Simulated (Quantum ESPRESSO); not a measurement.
**Electronic-structure run of Re (part 2 of 2)**

Re (P6₃/mmc, 2 atoms in the cell); Kohn-Sham DFT of a periodic cell, PBE, PseudoDojo 0.4.1 SR PBE standard, no spin polarisation (Quantum ESPRESSO 7.5); cutoff 979.61 eV, 11×11×6 k-mesh, fermi-dirac of 0.05 eV. The structure derives from an entry of the Crystallography Open Database.

Geometry of the input (Å; fractional positions):
```
2.7608  0.0000  0.0000
-1.3804  2.3909  0.0000
0.0000  0.0000  4.4582
Re 0.6667  0.3333  0.7500
Re 0.3333  0.6667  0.2500
```

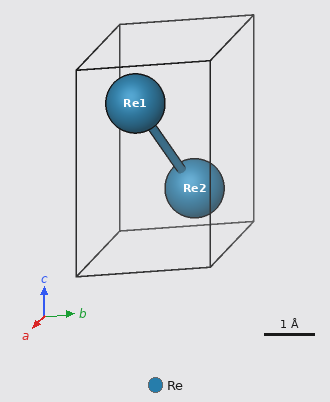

The input geometry (ball-and-stick view of the cell of the calculation, seen at an oblique angle; atoms are numbered from 1 in the order of the input). An atom can appear more than once, as a periodic image.

## The program's output, continued
```
          k = 0.0000 0.3219 0.3165 (  2035 PWs)   bands (ev):

   -55.6674 -55.6147 -17.8600 -17.4468 -17.2991 -17.1641 -17.1010 -17.0555
    16.6336  18.5615  20.6616  21.4782  21.8296  22.9708  23.1563  23.7963
    25.5139  25.8082  27.4523  28.5239  37.2675  39.1896

          k = 0.0000 0.3219-0.4748 (  2024 PWs)   bands (ev):

   -55.6411 -55.6411 -17.6534 -17.6534 -17.2029 -17.2029 -17.1100 -17.1100
    17.7129  17.7129  20.8503  20.8503  22.2874  22.2874  23.3738  23.3738
    26.5719  26.5719  27.1289  27.1289  38.7887  38.7887

          k = 0.0000 0.4829 0.0000 (  2062 PWs)   bands (ev):

   -55.6633 -55.5774 -17.9321 -17.6559 -17.4807 -17.2939 -17.0579 -17.0436
    16.8078  18.9435  20.5000  21.2188  22.4022  22.9646  23.4078  25.1170
    25.1716  25.8271  28.3285  33.2976  33.4646  38.4767

          k = 0.0000 0.4829 0.1583 (  2053 PWs)   bands (ev):

   -55.6576 -55.5831 -17.9319 -17.6028 -17.5190 -17.2774 -17.0742 -17.0607
    16.9684  19.0619  20.3050  21.2480  22.0806  23.1055  23.4379  25.2626
    25.3906  25.6644  28.1227  31.2924  35.0553  39.0074

          k = 0.0000 0.4829 0.3165 (  2039 PWs)   bands (ev):

   -55.6419 -55.5989 -17.8959 -17.6724 -17.4227 -17.2322 -17.1395 -17.1071
    17.4467  18.9977  20.0517  21.1394  21.9933  23.0928  23.5116  24.8322
    26.0000  26.1804  27.5396  29.2992  36.3784  40.1829

          k = 0.0000 0.4829-0.4748 (  2030 PWs)   bands (ev):

   -55.6205 -55.6205 -17.8021 -17.8021 -17.2638 -17.2638 -17.1699 -17.1699
    18.2018  18.2018  20.5741  20.5741  22.4802  22.4802  24.1272  24.1272
    26.7470  26.7470  27.5248  27.5248  38.3416  38.3416

          k = 0.0000 0.6439 0.0000 (  2038 PWs)   bands (ev):

   -55.6328 -55.5700 -17.8867 -17.7836 -17.6986 -17.3612 -17.1466 -17.0846
    17.8143  18.6073  19.5047  21.6630  22.5123  23.0243  23.0291  26.7829
    26.9011  27.2865  28.4922  33.2428  35.2300  35.4132

          k = 0.0000 0.6439 0.1583 (  2056 PWs)   bands (ev):

   -55.6286 -55.5742 -17.9714 -17.7698 -17.6274 -17.3430 -17.1443 -17.1035
    17.6895  18.7008  19.8300  21.0076  22.7509  22.9163  23.6644  26.7822
    26.8730  26.9472  28.2959  32.0003  34.4629  37.3144

          k = 0.0000 0.6439 0.3165 (  2052 PWs)   bands (ev):

   -55.6171 -55.5857 -18.0173 -17.8814 -17.4360 -17.2932 -17.1728 -17.1549
    17.6981  18.6676  19.9089  20.7126  23.0618  23.4414  24.0830  25.7491
    27.0597  27.1443  27.9186  29.8133  35.2384  38.0755

          k = 0.0000 0.6439-0.4748 (  2044 PWs)   bands (ev):

   -55.6014 -55.6014 -17.9810 -17.9810 -17.2713 -17.2713 -17.2244 -17.2244
    18.0957  18.0957  20.3196  20.3196  23.7229  23.7229  24.4999  24.4999
    27.5098  27.5098  28.0175  28.0175  36.8091  36.8091

          k = 0.0000 0.8048 0.0000 (  2048 PWs)   bands (ev):

   -55.6119 -55.5683 -18.0224 -17.8242 -17.6662 -17.4002 -17.2284 -17.1094
    18.1822  18.3468  18.9900  22.2701  22.2932  22.8226  23.5318  27.9847
    28.4888  28.5603  29.2698  32.2838  33.9427  36.4195

          k = 0.0000 0.8048 0.1583 (  2045 PWs)   bands (ev):

   -55.6089 -55.5712 -18.0713 -17.8850 -17.5708 -17.3812 -17.2091 -17.1293
    17.8165  18.3510  19.7487  20.9169  22.5387  23.4157  24.3092  27.6126
    28.0920  28.5952  28.9586  31.5319  33.9030  36.0392

          k = 0.0000 0.8048 0.3165 (  2045 PWs)   bands (ev):

   -55.6010 -55.5792 -18.1186 -18.0029 -17.4025 -17.3288 -17.2022 -17.1834
    17.6128  18.3943  19.9074  20.4060  23.3243  23.6921  25.4918  26.1029
    28.1828  28.3183  28.4910  30.0527  34.1995  35.4602

          k = 0.0000 0.8048-0.4748 (  2060 PWs)   bands (ev):

   -55.5901 -55.5901 -18.0951 -18.0951 -17.2655 -17.2655 -17.2565 -17.2565
    17.9135  17.9135  20.1080  20.1080  24.5598  24.5598  24.9007  24.9007
    28.3368  28.3368  28.7581  28.7581  34.8039  34.8039

          k = 0.1394 0.2414 0.0000 (  2045 PWs)   bands (ev):

   -55.7006 -55.5910 -18.0927 -17.3256 -17.2432 -17.1318 -17.0017 -16.9773
    15.2764  18.4130  21.3793  22.3991  22.8233  23.4013  23.5347  23.5455
    24.2672  24.3760  27.8930  30.4831  33.9919  39.5922

          k = 0.1394 0.2414 0.1583 (  2033 PWs)   bands (ev):

   -55.6933 -55.5984 -18.0314 -17.3050 -17.2568 -17.1640 -17.0156 -17.0069
    15.5739  18.4620  21.4529  21.6717  22.6013  23.1193  23.3353  23.9116
    24.6470  24.6920  27.8155  29.5875  35.3672  39.0265

          k = 0.1394 0.2414 0.3165 (  2028 PWs)   bands (ev):

   -55.6734 -55.6186 -17.8623 -17.3954 -17.2488 -17.1625 -17.0726 -17.0528
    16.3999  18.3440  20.9012  21.5868  21.8703  22.9255  23.0781  23.5539
    25.5138  25.7931  27.4046  28.3373  37.5172  38.7029

          k = 0.1394 0.2414-0.4748 (  2026 PWs)   bands (ev):

   -55.6460 -55.6460 -17.6282 -17.6282 -17.1750 -17.1750 -17.0976 -17.0976
    17.5145  17.5145  20.9794  20.9794  22.2931  22.2931  23.1966  23.1966
    26.5560  26.5560  27.0781  27.0781  38.6590  38.6590

          k = 0.1394 0.4024 0.0000 (  2050 PWs)   bands (ev):

   -55.6744 -55.5810 -17.9819 -17.5322 -17.4286 -17.2401 -17.0543 -17.0313
    16.4007  19.1373  20.8373  21.0371  22.4317  22.7717  23.9100  24.2452
    24.7788  25.6145  28.1042  32.6279  33.6533  39.6918

          k = 0.1394 0.4024 0.1583 (  2051 PWs)   bands (ev):

   -55.6682 -55.5873 -17.9526 -17.5023 -17.4503 -17.2494 -17.0733 -17.0440
    16.6280  19.2518  20.6074  20.9493  22.2196  22.9086  23.5221  24.4668
    25.1748  25.5703  27.9522  30.9942  35.2358  39.8402

          k = 0.1394 0.4024 0.3165 (  2043 PWs)   bands (ev):

   -55.6512 -55.6045 -17.8657 -17.5829 -17.3755 -17.2381 -17.1220 -17.0945
    17.2728  19.1646  20.1558  21.1460  21.7227  22.7225  23.4516  24.3790
    25.8277  26.1437  27.4315  29.1644  36.9003  40.0415

          k = 0.1394 0.4024-0.4748 (  2032 PWs)   bands (ev):

   -55.6278 -55.6278 -17.7317 -17.7317 -17.2584 -17.2584 -17.1508 -17.1508
    18.2175  18.2175  20.6678  20.6678  22.0337  22.0337  23.9054  23.9054
    26.6275  26.6275  27.4973  27.4973  38.7717  38.7717

          k = 0.1394 0.5634 0.0000 (  2052 PWs)   bands (ev):

   -55.6438 -55.5721 -17.8398 -17.7704 -17.6217 -17.3450 -17.1111 -17.1069
    17.6231  19.0731  19.9118  21.0971  22.3574  22.6310  23.3869  25.4064
    26.3266  27.2350  28.2662  33.3479  34.7442  36.7674

          k = 0.1394 0.5634 0.1583 (  2045 PWs)   bands (ev):

   -55.6390 -55.5769 -17.9152 -17.7042 -17.5997 -17.3398 -17.1385 -17.0968
    17.6572  19.2121  19.8748  21.0386  22.1671  22.9296  23.3000  25.4145
    26.5654  26.8643  28.1939  31.9871  34.9576  38.0644

          k = 0.1394 0.5634 0.3165 (  2053 PWs)   bands (ev):

   -55.6259 -55.5901 -17.9431 -17.7924 -17.4400 -17.3057 -17.1894 -17.1224
    17.8713  19.0815  19.9225  21.0583  22.1334  22.9449  23.5210  25.1959
    26.6245  27.0471  27.9244  29.8299  35.9626  39.3715

          k = 0.1394 0.5634-0.4748 (  2052 PWs)   bands (ev):

   -55.6080 -55.6080 -17.8939 -17.8939 -17.3096 -17.3096 -17.1927 -17.1927
    18.3823  18.3823  20.5693  20.5693  22.5234  22.5234  24.3020  24.3020
    27.4126  27.4126  27.9509  27.9509  37.8083  37.8083

          k = 0.1394 0.7243 0.0000 (  2055 PWs)   bands (ev):

   -55.6173 -55.5683 -17.9520 -17.7668 -17.6990 -17.4195 -17.2041 -17.1467
    18.3549  18.6886  19.1906  21.7349  22.1664  22.9284  23.3484  26.9833
    27.6487  28.3479  29.0013  33.6288  33.7616  36.2324

          k = 0.1394 0.7243 0.1583 (  2051 PWs)   bands (ev):

   -55.6140 -55.5716 -18.0081 -17.8318 -17.5928 -17.3994 -17.2064 -17.1460
    18.0258  18.7746  19.7909  20.8807  22.3345  23.3881  23.6058  26.8004
    27.5732  27.8762  29.1113  32.4163  33.8486  36.8132

          k = 0.1394 0.7243 0.3165 (  2052 PWs)   bands (ev):

   -55.6051 -55.5806 -18.0578 -17.9447 -17.4483 -17.3297 -17.2474 -17.1494
    17.8816  18.7730  19.9031  20.7279  22.4961  23.7884  24.2423  25.7727
    27.1960  28.3952  28.8626  30.3815  34.6181  36.7673

          k = 0.1394 0.7243-0.4748 (  2058 PWs)   bands (ev):

   -55.5928 -55.5928 -18.0346 -18.0346 -17.3461 -17.3461 -17.2062 -17.2062
    18.2070  18.2070  20.3379  20.3379  23.4324  23.4324  24.7649  24.7649
    27.9327  27.9327  29.0933  29.0933  35.7955  35.7955

          k = 0.1394 0.8853 0.0000 (  2055 PWs)   bands (ev):

   -55.6057 -55.5686 -18.0192 -17.8206 -17.6284 -17.4462 -17.2568 -17.1616
    18.4721  18.5857  18.9433  22.1324  22.1775  22.7326  23.6305  28.0991
    28.1128  28.3705  30.4115  31.5678  34.5545  34.9711

          k = 0.1394 0.8853 0.1583 (  2059 PWs)   bands (ev):

   -55.6032 -55.5711 -18.0627 -17.8816 -17.5601 -17.4115 -17.2474 -17.1648
    18.0207  18.5893  19.8384  20.8702  22.1708  23.7012  24.0065  27.4712
    28.0468  28.3338  30.0256  31.3795  34.4268  35.3989

          k = 0.1394 0.8853 0.3165 (  2053 PWs)   bands (ev):

   -55.5964 -55.5779 -18.1089 -17.9995 -17.4536 -17.3108 -17.2831 -17.1628
    17.8073  18.6447  19.9419  20.5774  22.4019  24.3251  24.7082  26.0741
    27.9387  28.5450  29.3316  30.8133  34.3389  34.9218

          k = 0.1394 0.8853-0.4748 (  2056 PWs)   bands (ev):

   -55.5871 -55.5871 -18.0888 -18.0888 -17.3611 -17.3611 -17.2072 -17.2072
    18.1148  18.1148  20.2309  20.2309  23.5989  23.5989  25.3386  25.3386
    27.9928  27.9928  29.9749  29.9749  34.5061  34.5061

          k = 0.2788 0.4829 0.0000 (  2045 PWs)   bands (ev):

   -55.6478 -55.5730 -17.8594 -17.6559 -17.6502 -17.3192 -17.1506 -17.0991
    17.6034  19.8122  20.1441  20.2604  22.1381  22.4923  23.6330  24.7528
    26.2720  27.2506  28.0642  33.4493  34.6623  37.6297

          k = 0.2788 0.4829 0.1583 (  2052 PWs)   bands (ev):

   -55.6428 -55.5780 -17.8933 -17.6736 -17.5663 -17.3443 -17.1662 -17.0905
    17.7214  19.7630  20.1524  20.3509  22.1171  22.5854  23.2537  24.8774
    26.6013  26.8175  28.1115  32.0595  35.2557  38.3614

          k = 0.2788 0.4829 0.3165 (  2053 PWs)   bands (ev):

   -55.6291 -55.5917 -17.9025 -17.7513 -17.4137 -17.3544 -17.2002 -17.1118
    18.0787  19.3170  20.4324  20.6509  21.8467  22.3590  23.2031  24.9421
    26.5865  27.1387  27.9633  29.9284  36.4882  39.1312

          k = 0.2788 0.4829-0.4748 (  2060 PWs)   bands (ev):

   -55.6105 -55.6105 -17.8469 -17.8469 -17.3374 -17.3374 -17.1826 -17.1826
    18.6531  18.6531  20.8295  20.8295  21.7148  21.7148  24.0793  24.0793
    27.5536  27.5536  27.9741  27.9741  38.3785  38.3785

          k = 0.2788 0.6439 0.0000 (  2065 PWs)   bands (ev):

   -55.6204 -55.5684 -17.8394 -17.7347 -17.7180 -17.4384 -17.2359 -17.1901
    18.7189  19.4202  19.5517  20.7010  21.8809  23.0682  23.1054  25.6863
    27.5420  28.0236  29.0423  33.5849  34.8287  35.6172

          k = 0.2788 0.6439 0.1583 (  2052 PWs)   bands (ev):

   -55.6169 -55.5719 -17.9072 -17.8086 -17.5721 -17.4532 -17.2581 -17.1542
    18.5671  19.4772  19.7267  20.7356  22.0617  22.7689  23.1318  25.7081
    27.1970  27.9277  29.3061  33.0521  34.0562  36.1740

          k = 0.2788 0.6439 0.3165 (  2051 PWs)   bands (ev):

   -55.6074 -55.5814 -17.9686 -17.8854 -17.4860 -17.4036 -17.2690 -17.1342
    18.4986  19.1980  20.1292  21.2157  21.8679  22.4157  23.3895  25.2405
    26.8322  28.5459  29.3750  30.7635  35.2150  37.2543

          k = 0.2788 0.6439-0.4748 (  2058 PWs)   bands (ev):

   -55.5944 -55.5944 -17.9560 -17.9560 -17.4306 -17.4306 -17.1852 -17.1852
    18.7377  18.7377  20.8174  20.8174  22.1393  22.1393  24.0420  24.0420
    28.1618  28.1618  29.3884  29.3884  36.8226  36.8226

          k = 0.2788 0.8048 0.0000 (  2052 PWs)   bands (ev):

   -55.6006 -55.5692 -17.9460 -17.7628 -17.5974 -17.5351 -17.2828 -17.2805
    19.0218  19.1814  19.2486  21.4403  21.9113  22.6284  23.7007  26.9272
    27.9756  27.9957  30.4313  31.8870  33.6895  35.5363

          k = 0.2788 0.8048 0.1583 (  2052 PWs)   bands (ev):

   -55.5985 -55.5713 -17.9824 -17.8299 -17.6019 -17.4441 -17.3293 -17.2121
    18.5534  19.3936  19.8945  20.7458  21.8891  23.0063  23.8138  26.8241
    27.2013  28.2840  30.5037  31.8660  34.4278  35.0966

          k = 0.2788 0.8048 0.3165 (  2064 PWs)   bands (ev):

   -55.5928 -55.5770 -18.0304 -17.9419 -17.5662 -17.4124 -17.2794 -17.1593
    18.4036  19.3769  20.0083  21.1536  21.4276  23.1797  24.2183  25.5208
    27.2424  28.5198  30.6899  31.6466  34.4386  35.6326

          k = 0.2788 0.8048-0.4748 (  2052 PWs)   bands (ev):

   -55.5849 -55.5849 -18.0204 -18.0204 -17.4919 -17.4919 -17.1799 -17.1799
    18.7071  18.7071  20.6359  20.6359  22.4349  22.4349  24.6619  24.6619
    27.9340  27.9340  31.1521  31.1521  35.0065  35.0065

          k = 0.4182 0.7243 0.0000 (  2051 PWs)   bands (ev):

   -55.5986 -55.5695 -17.8716 -17.7562 -17.5852 -17.5565 -17.3741 -17.2901
    19.0832  19.5515  20.1956  20.4955  21.7782  22.6045  23.6918  26.2833
    27.8159  27.9108  30.4373  31.8534  33.3122  36.1075

          k = 0.4182 0.7243 0.1583 (  2059 PWs)   bands (ev):

   -55.5967 -55.5715 -17.8788 -17.8536 -17.6079 -17.4879 -17.3717 -17.2286
    19.1195  19.4644  20.3635  20.4013  22.1120  22.2352  23.6369  26.3207
    26.9874  28.2700  30.6489  32.0475  34.1178  35.1683

          k = 0.4182 0.7243 0.3165 (  2052 PWs)   bands (ev):

   -55.5913 -55.5768 -17.9471 -17.9225 -17.6256 -17.4947 -17.2667 -17.1615
    19.1479  19.2432  20.4807  20.9380  21.6386  22.3364  23.6256  25.2037
    27.0845  28.5274  31.0285  32.3011  34.4092  35.5063

          k = 0.4182 0.7243-0.4748 (  2050 PWs)   bands (ev):

   -55.5841 -55.5841 -17.9664 -17.9664 -17.5682 -17.5682 -17.1718 -17.1718
    19.1406  19.1406  20.8468  20.8468  21.9540  21.9540  24.0453  24.0453
    27.9765  27.9765  31.6285  31.6285  35.4847  35.4847

          k = 0.4182 0.8853 0.0000 (  2059 PWs)   bands (ev):

   -55.5865 -55.5739 -17.8837 -17.6941 -17.6606 -17.4947 -17.4356 -17.3683
    18.9613  19.8782  20.0175  20.9519  21.9091  22.2478  24.0445  26.9702
    27.5650  27.7376  30.7117  30.8523  32.6159  37.9153

          k = 0.4182 0.8853 0.1583 (  2054 PWs)   bands (ev):

   -55.5856 -55.5748 -17.8914 -17.7743 -17.7286 -17.4726 -17.3798 -17.2845
    19.0537  19.9188  20.0641  20.6729  21.9267  22.2766  24.0134  26.8016
    27.0872  27.7654  31.0445  31.1075  33.5888  37.4004

          k = 0.4182 0.8853 0.3165 (  2060 PWs)   bands (ev):

   -55.5833 -55.5771 -17.9398 -17.8926 -17.7168 -17.5446 -17.2384 -17.1872
    19.1692  19.8241  20.2735  20.5223  21.8915  22.2400  24.0210  25.2803
    27.3403  27.8504  31.9485  32.1944  34.9808  36.1416

          k = 0.4182 0.8853-0.4748 (  2054 PWs)   bands (ev):

   -55.5802 -55.5802 -17.9546 -17.9546 -17.6359 -17.6359 -17.1662 -17.1662
    19.3824  19.3824  20.6236  20.6236  21.9857  21.9857  24.3102  24.3102
    27.6273  27.6273  33.0884  33.0884  34.6760  34.6760

     the Fermi energy is    24.1720 ev

!    total energy              =    -347.17542682 Ry
     estimated scf accuracy    <          2.6E-10 Ry
     smearing contrib. (-TS)   =      -0.00101734 Ry
     internal energy E=F+TS    =    -347.17440948 Ry

     The total energy is F=E-TS. E is the sum of the following terms:
     one-electron contribution =     -35.14864274 Ry
     hartree contribution      =      37.91723536 Ry
     xc contribution           =     -69.28143156 Ry
     ewald contribution        =    -280.66157054 Ry

     convergence has been achieved in   8 iterations

     Forces acting on atoms (cartesian axes, Ry/au):

     atom    1 type  1   force =     0.00000000    0.00000000    0.00000000
     atom    2 type  1   force =    -0.00000000   -0.00000000    0.00000000

     Total force =     0.000000     Total SCF correction =     0.000000

     Computing stress (Cartesian axis) and pressure

          total   stress  (Ry/bohr**3)                   (kbar)     P=       58.29
   0.00038636   0.00000000   0.00000000           56.83        0.00        0.00
   0.00000000   0.00038636   0.00000000            0.00       56.83        0.00
   0.00000000   0.00000000   0.00041599            0.00        0.00       61.19

=------------------------------------------------------------------------------=
   JOB DONE.
=------------------------------------------------------------------------------=
```

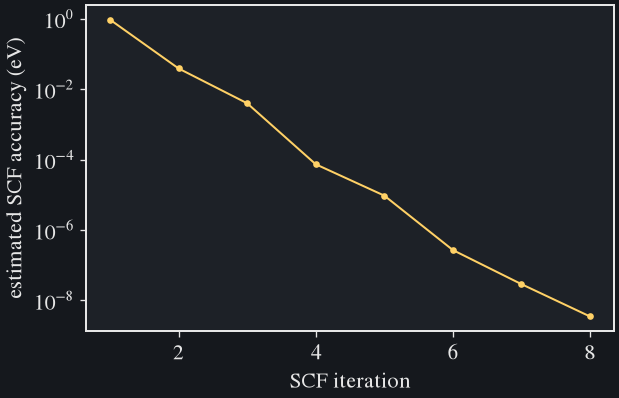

Convergence of the self-consistent field: estimated SCF accuracy against the iteration. The field takes 8 iterations in all.

Timing: the PBE band structure behind this (2 atoms in its input) needed 71 s on one thread of Arm Neoverse V1. The host was shared, so the time is rough.
